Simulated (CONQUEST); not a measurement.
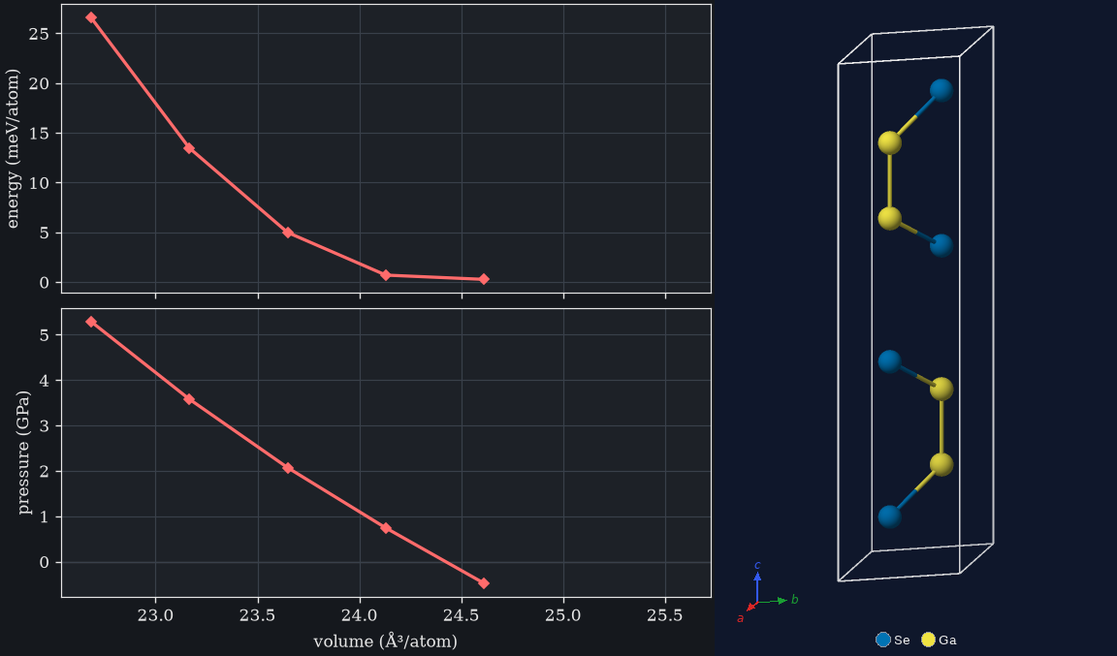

The plot gives the computed energy and pressure against volume for GaSe, space group P6_3/mmc (No. 194). The conventional cell is drawn beside the plot.

Cell as given: a = 3.742 Å, b = 6.481 Å, c = 15.919 Å, α = 90.00°, β = 90.00°, γ = 90.00°; 16 atoms.

Calculation (CONQUEST 1.3): DFT in numerical atomic orbitals with pseudopotentials, no spin polarisation; energies at scaled volumes of the given cell, shape and fractions fixed, counted from the fit's minimum, third-order Birch-Murnaghan fit. Level: PBEsol.

k mesh 7×4×2; occupations Fermi–Dirac; smearing width 0.05 eV; potentials PseudoDojo NC PBEsol; program settings basis DZP, grid points 36,64,160.

The points at volume 25.10 Å³/atom and 25.58 Å³/atom are left out of the plot. What values does the calculation give there?

```tsv
volume (Å³/atom)	energy (meV/atom)	pressure (GPa)
25.10	3.50	-1.68
25.58	9.96	-2.60
```

Caveats: the atomic fractions, and in a volume scan the shape, are frozen while scaling, which makes layered, chain and framework solids too stiff.

Run time: the PBEsol equation of state behind this took 29 min of wall time on one thread of Intel Xeon 6975P-C (Granite Rapids). The host was shared with other jobs, which can slow a run.
